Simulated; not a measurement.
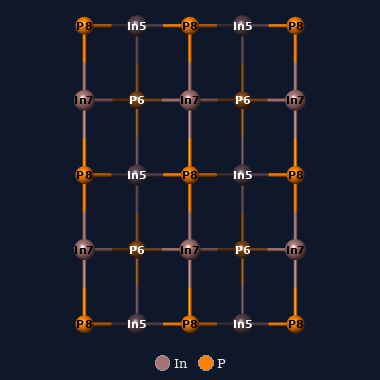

The system is N on an InP(110) slab cut from the Fm-3m phase (8 atoms of substrate and one adsorbate in a 1 × 1 cell); the picture shows it without the atoms that are moved over the map. 
- One N atom a 1 × 1 cell is placed over a mesh of places on the rigid (1 1 0) surface, and only its height is relaxed.
- Places are given modulo a cell vector. The map is drawn in real space over the plane of the surface.
- The scan uses a 6 × 6 grid.
- Energies are in eV, from the lowest grid point.
- At some places the adsorbate sinks to or below the level of the top layer. With one adsorbate in each 1 × 1 cell, its nearest image is 3.9 Å away, so neighbouring adsorbates interact.
- The calculation used an electronic-structure code, DFT PBEsol, scalar-relativistic, plane waves, PAW.

Range: place along a₁ from 0.000 to 0.833; place along a₂ from 0.000 to 0.833.

Predict the map.

Answer. The lowest grid point is at (0/6, 1/6) of the cell vectors [nearest 1 P at 1.56 Å]. The same energy is found at (0/6, 5/6) of the cell vectors [nearest 1 P at 1.56 Å]. The highest grid point, the top site over a surface In atom, (0/6, 3/6) of the cell vectors, lies 4.28 eV above the lowest. At the lowest point the adsorbate has 1 P at 1.56 Å as nearest neighbours, at the highest 1 In at 2.01 Å. Its relaxed height above the top atom is 1.26 Å at the lowest and 1.88 Å at the highest point.

```csv
"place along a₂ ↓, place along a₁ →",0/6,1/6,2/6,3/6,4/6,5/6
5/6,0.00,0.20,0.73,1.73,0.73,0.20
4/6,2.95,3.00,2.92,1.33,2.92,3.00
3/6,4.28,4.26,3.93,1.47,3.93,4.26
2/6,2.95,3.00,2.92,1.33,2.92,3.00
1/6,0.00,0.20,0.73,1.73,0.73,0.20
0/6,1.16,1.25,1.13,1.10,1.13,1.25
```

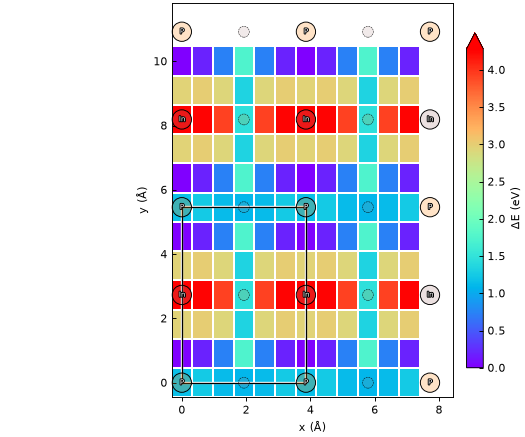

Drawn: one coloured cell a grid point, labelled circles for the atoms of the top layer and small ones for the second layer, the outline of one cell of the 2 × 2 shown, one colour for all values above the top of the scale.
